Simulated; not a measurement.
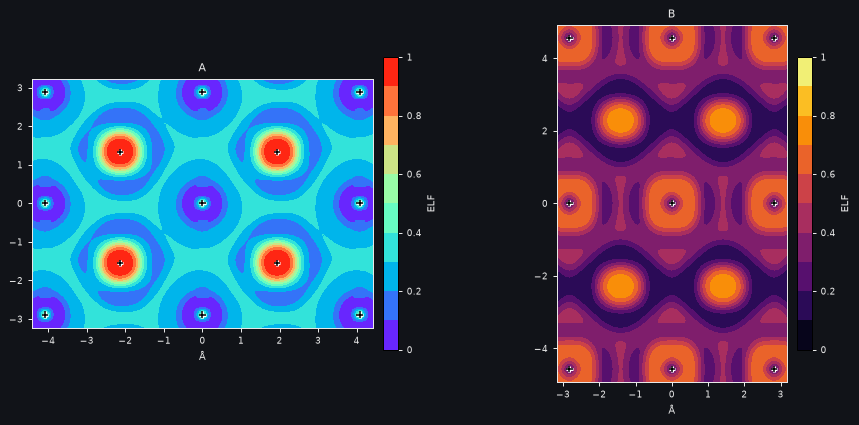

The electron localisation function of 2 systems, each on a plane through atoms (crosses mark nuclei in the plane).

Level of theory: DFT PBEsol, scalar-relativistic, plane waves, PAW.

System 1: Zr2Ir, the (11̄0) plane of the conventional cell. Space group I4/mcm; a structure from a database of computed crystals, not necessarily the ambient phase; computed without spin polarisation.

System 2: GaCo, the (010) plane of the conventional cell. Space group Cm; changed on purpose from its base cell (atom 2 (Co) moved by (-0.100, -0.100) A along [1 1 0] and z); not relaxed (largest force 0.8 eV/Å); computed pressure about −7 GPa in this cell; computed without spin polarisation.

Which map belongs to which system?

Panel A is system 2, GaCo: the plane holds Ga and Co. Ga–Co (2.36 Å): the ELF is about 0.30 at the midpoint. Panel B is system 1, Zr2Ir: the plane holds Ir. Ir–Ir (2.82 Å): the ELF is about 0.40 at the midpoint.

Of two timed runs behind this (PBEsol single point; inputs of 2 to 6 atoms), the shorter needed 62 s of wall time and the longer 69 s, on 1 to 2 threads of Arm Neoverse V1. The hosts were shared, so the times are rough. The program was a development build.
